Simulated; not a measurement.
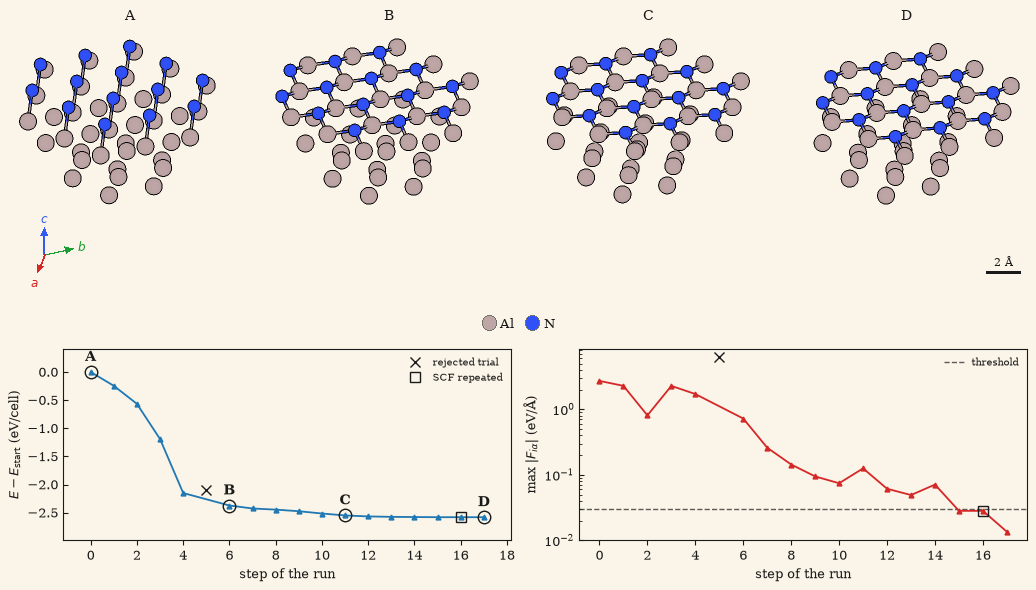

Frames of a constrained relaxation of a slab of composition Al₈N (cut from the P6_3/mmc phase), marked on the history of the run. The picture is a ball-and-stick view of the atoms within 5.8 Å of the atom that moves most (axes of the 2 × 3 repeat of the cell, outlined in the plane, without the vacuum), seen from a free direction.

Case: N put at a bridge Al-Al site. The slab is the (0 0 1) face of Al with N on it. 4 atoms are held fixed.

The calculation used an electronic-structure code, DFT PBEsol, scalar-relativistic, plane waves, PAW. Settings: plane-wave cutoff 420 eV; k-point mesh 12 × 12 × 1; occupations gaussian; smearing width 0.1 eV; no spin polarisation; dipole correction; atoms relaxed in a fixed cell; force threshold 0.03 eV/Å; at most 70 steps.

Q: What happens along the run?

A: The energy falls by 2.581 eV per cell of the calculation in 15 accepted moves (17 points after the start). The largest force component left free by the constraints goes from 2.7 to 0.014 eV/Å. The line search rejected the trial step at point 5 of the run, counted from 0. 1 step only repeated the SCF at the same geometry. The largest move is that of an Al atom, 1.65 Å within the plane. By element the largest moves are Al 1.65 Å, N 1.14 Å. The lattice vectors keep their values. Some distances before and after: Al–N 2.779 → 1.673 Å, Al–N 1.924 → 1.673 Å. New near contacts form: Al–N (2.78 → 1.67 Å). Bond angles that change, for instance: N–Al–N 95.0° → 116.0°, Al–N–Al 95.0° → 116.0°. From step 0 to 6: the N atom moves most (0.74 Å), energy −2.373 eV per cell of the calculation. From step 6 to 11: Al and N atoms move most (0.74 Å), energy −0.177 eV per cell of the calculation. From step 11 to 17: Al and N atoms move most (0.71 Å), energy −31.8 meV per cell of the calculation.

```json
{"step": "0", "E − E(0), meV/atom": "0.00", "largest force component, eV/Å": "2.7169", "note": ""}
{"step": "1", "E − E(0), meV/atom": "-27.30", "largest force component, eV/Å": "2.2828", "note": ""}
{"step": "2", "E − E(0), meV/atom": "-62.92", "largest force component, eV/Å": "0.8088", "note": ""}
{"step": "3", "E − E(0), meV/atom": "-132.51", "largest force component, eV/Å": "2.2789", "note": ""}
{"step": "4", "E − E(0), meV/atom": "-238.95", "largest force component, eV/Å": "1.7121", "note": ""}
{"step": "5", "E − E(0), meV/atom": "-233.81", "largest force component, eV/Å": "6.1916", "note": "rejected"}
{"step": "6", "E − E(0), meV/atom": "-263.63", "largest force component, eV/Å": "0.7236", "note": ""}
{"step": "7", "E − E(0), meV/atom": "-269.53", "largest force component, eV/Å": "0.2597", "note": ""}
{"step": "8", "E − E(0), meV/atom": "-271.77", "largest force component, eV/Å": "0.1438", "note": ""}
{"step": "9", "E − E(0), meV/atom": "-274.91", "largest force component, eV/Å": "0.0947", "note": ""}
{"step": "10", "E − E(0), meV/atom": "-279.43", "largest force component, eV/Å": "0.0745", "note": ""}
{"step": "11", "E − E(0), meV/atom": "-283.24", "largest force component, eV/Å": "0.1255", "note": ""}
{"step": "12", "E − E(0), meV/atom": "-285.18", "largest force component, eV/Å": "0.0614", "note": ""}
{"step": "13", "E − E(0), meV/atom": "-286.04", "largest force component, eV/Å": "0.0492", "note": ""}
{"step": "14", "E − E(0), meV/atom": "-286.41", "largest force component, eV/Å": "0.0710", "note": ""}
{"step": "15", "E − E(0), meV/atom": "-286.71", "largest force component, eV/Å": "0.0282", "note": ""}
{"step": "16", "E − E(0), meV/atom": "-286.71", "largest force component, eV/Å": "0.0282", "note": "same geometry, SCF repeated"}
{"step": "17", "E − E(0), meV/atom": "-286.78", "largest force component, eV/Å": "0.0135", "note": ""}
```

Limits of the set-up: the cell has an odd number of electrons but was run without spin polarisation; the periodic images lie only 2.8 Å apart, so the values are limited by the cell's size.

Timing: the PBEsol relaxation behind this (9 atoms in its input) needed 3.8 min of wall time on one thread of AMD EPYC 9R45 (Zen 5), with a peak memory of 0.61 GiB. The command was `dft run input.yaml --threads 1 --pin off --max-ram 2560MiB --backend cpu --events-out ev --progress --plain --runs-dir out`. The host was shared with other jobs. The program was a development build.
